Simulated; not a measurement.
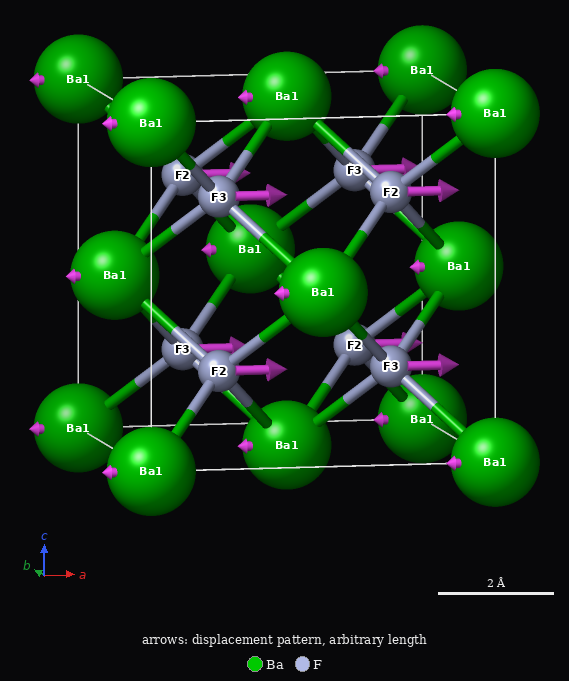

The lowest optical mode of crystalline BaF$_{2}$, space group Fm-3m (No. 225), at the zone centre. The pink arrows are the displacements of the atoms (eigenvector over the root of the mass), of arbitrary overall length and sign. Style: ball-and-stick. Shown: the conventional cell (4 times the calculation's cell), slightly off an axis. Lengths and directions refer to the drawn axes.

These are results of an electronic-structure code, DFT PBEsol, scalar-relativistic, plane waves, PAW, not measurements.

Input file:
```yaml
crystal:
  lattice:
    - [0.0, 3.0687122097, 3.0687122097]
    - [3.0687122097, 0.0, 3.0687122097]
    - [3.0687122097, 3.0687122097, 0.0]
  atoms:
    - { symbol: Ba, position: [0.0, 0.0, 0.0] }
    - { symbol: F, position: [0.25, 0.25, 0.25] }
    - { symbol: F, position: [0.75, 0.75, 0.75] }
basis:
  ecutwfc: 420
kpoints:
  mp_grid: { grid: [6, 6, 6] }
hamiltonian:
  xc: pbesol
scf:
  occupations: { method: fixed }
output:
  eigenvalues: true
phonons:
  method: dfpt
  dielectric: true
  rigid_motions: translations
  eigenvectors: true
```

Launched with:
```bash
dft run input.yaml --threads 1 --pin off --max-ram 4096MiB --backend cpu --events-out ev --progress --plain --runs-dir out
```

Frequencies are those without the non-analytic (LO–TO) term.

### Is this crystal at a minimum with respect to the drawn distortion?

Yes: this softest mode has a real frequency, and so have all others here. That speaks for this wave vector alone: the rest of the zone isn't judged here. This is the T₁u mode (triply degenerate; one member of the set is drawn) at 5.40 THz, the lowest optical level, infrared-active by symmetry. The F sublattice moves against the Ba sublattice, along a; the kinetic energy is shared as F 78 %, Ba 22 %. Its infrared intensity is 16 (D/Å)²/amu for the set. The value is the transverse one; the longitudinal partner lies at 337 cm⁻¹.

Cost: the PBEsol phonon run behind this needed 21 s on one thread of Arm Neoverse V1, with a peak memory of 0.48 GiB. The host was shared with other jobs. The program was a development build.
